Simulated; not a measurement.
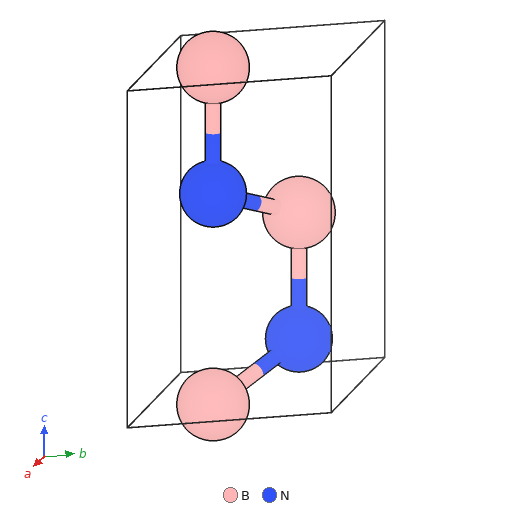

System: BN, space group P6_3mc (No. 186). The picture shows the conventional cell.

Starting cell:
```yaml
crystal:
  lattice:
    - [2.50442, 0.00000, 0.00000]
    - [-1.25221, 2.16889, 0.00000]
    - [0.00000, 0.00000, 4.14426]
  atoms:
    - { symbol: B, position: [0.66667, 0.33333, 0.99957] }
    - { symbol: B, position: [0.33333, 0.66667, 0.49957] }
    - { symbol: N, position: [0.66667, 0.33333, 0.62543] }
    - { symbol: N, position: [0.33333, 0.66667, 0.12543] }
```

Calculation: infrared-active and silent optical phonons at the zone centre of an insulator with atoms at rest in the given cell, intensity summed over the level, zero macroscopic field, imaginary frequencies are negative, field response on a mesh refined by the program; PAW. Level: PBEsol, no spin polarisation.

wave cutoff 420 eV; k mesh 12×12×6; occupations fixed; pressure 18 GPa.

What does the calculation give for the infrared spectrum of the zone-centre phonons?

The strongest infrared line is at 1115.4 cm⁻¹, followed by 1085.6 (55 % of it).

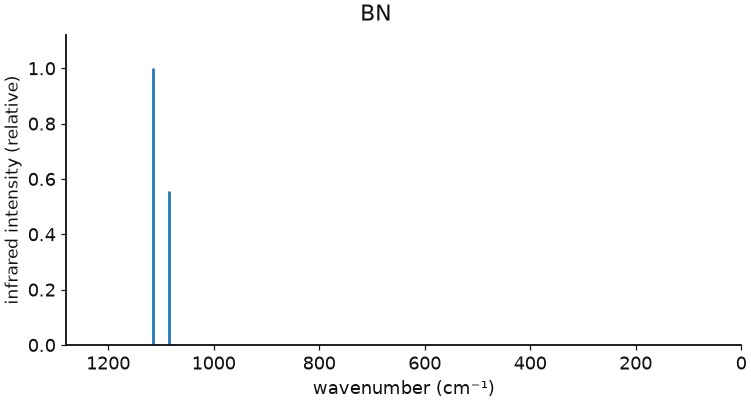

The spectrum is scaled to its strongest line. These are zero-field (TO) frequencies; inactive modes don't show.

A run of the PBEsol phonon calculation behind this took 73 s (wall time) on one thread of Arm Neoverse V2, with a peak memory of 0.58 GiB. The command was `dft run input.yaml --threads 1 --pin off --max-ram 3072MiB --backend cpu --events-out ev --progress --plain --runs-dir out`. The host was shared with other jobs. The program was a development build.
